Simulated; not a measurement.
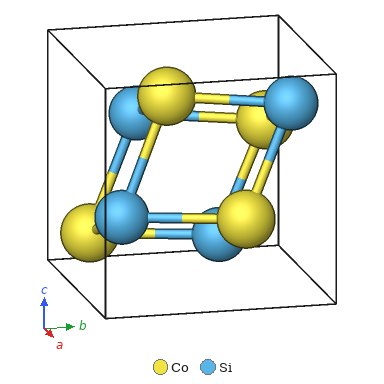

System: CoSi, space group P2_13 (No. 198). The picture shows the cell.

Structure:
```
CELL_PARAMETERS angstrom
4.38583 0.00000 0.00000
0.00000 4.38583 0.00000
0.00000 0.00000 4.38583
ATOMIC_POSITIONS crystal
Co 0.14564 0.14564 0.14564
Co 0.35436 0.85436 0.64564
Co 0.64564 0.35436 0.85436
Co 0.85436 0.64564 0.35436
Si 0.84333 0.84333 0.84333
Si 0.65667 0.15667 0.34333
Si 0.34333 0.65667 0.15667
Si 0.15667 0.34333 0.65667
```

How it was computed, with an electronic-structure code: one atom of a crystal moved along a line, all else fixed, by plane-wave density functional theory with PAW datasets, free energies less that of the undisturbed cell; scalar-relativistic. Level: PBEsol, no spin polarisation.

- wave cutoff: 420 eV
- k mesh: 10×10×10
- occupations: Gaussian
- smearing width: 0.15 eV
- k shift: (0, 0, 0) (mesh steps)
- start: relaxed
- moved atom: 1
- direction: (0.3393, −0.4735, −0.8128) (Cartesian unit vector)

Describe the result: the energy change against displacement. The displacement takes the values −0.200, −0.150, −0.100, −0.050, 0.000, 0.050, 0.100, 0.150, 0.175, 0.200 Å.

The energy rises on both sides of the starting structure, which is therefore the lowest of these points. The energy change is 0.2696 eV/cell at displacement −0.200 Å and 0.2671 eV/cell at 0.200 Å; the lowest computed point is at displacement 0.000 Å (0.0000 eV/cell), and no other minimum shows. The harmonic force constant k (E = k x²/2 near the start) is 13.2 eV/Å².

```json
{"displacement (Å)": "-0.200", "energy change (eV/cell)": "0.2696"}
{"displacement (Å)": "-0.150", "energy change (eV/cell)": "0.1502"}
{"displacement (Å)": "-0.100", "energy change (eV/cell)": "0.0663"}
{"displacement (Å)": "-0.050", "energy change (eV/cell)": "0.0165"}
{"displacement (Å)": "0.000", "energy change (eV/cell)": "0.0000"}
{"displacement (Å)": "0.050", "energy change (eV/cell)": "0.0164"}
{"displacement (Å)": "0.100", "energy change (eV/cell)": "0.0659"}
{"displacement (Å)": "0.150", "energy change (eV/cell)": "0.1492"}
{"displacement (Å)": "0.175", "energy change (eV/cell)": "0.2037"}
{"displacement (Å)": "0.200", "energy change (eV/cell)": "0.2671"}
```

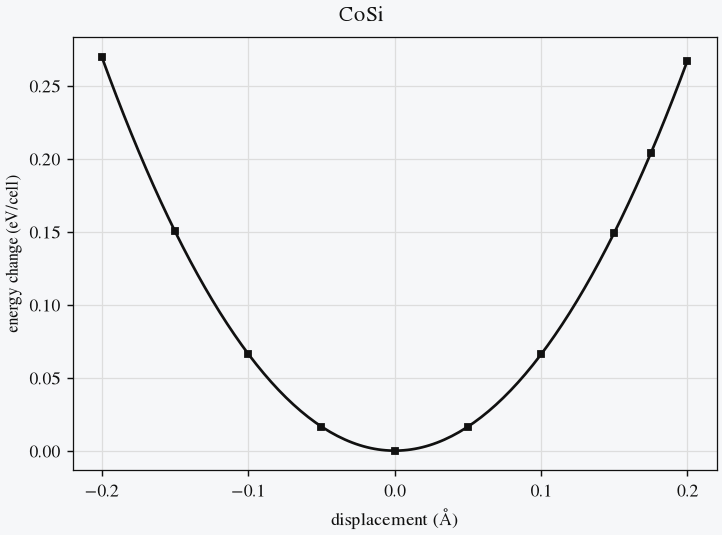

Note: no spin polarisation, a magnetic state may lie lower.

Timing: 10 of the runs behind this (PBEsol single point; inputs of 8 atoms) took 22 to 47 s of wall time each (median 36 s), on 2 threads of AMD EPYC 9R45 (Zen 5) or Arm Neoverse V2. Launch command: `dft run input.yaml --threads 2 --pin off --max-ram 5120MiB --backend cpu --events-out ev --progress --plain --runs-dir out`. The hosts were shared with other jobs. The program was a development build.
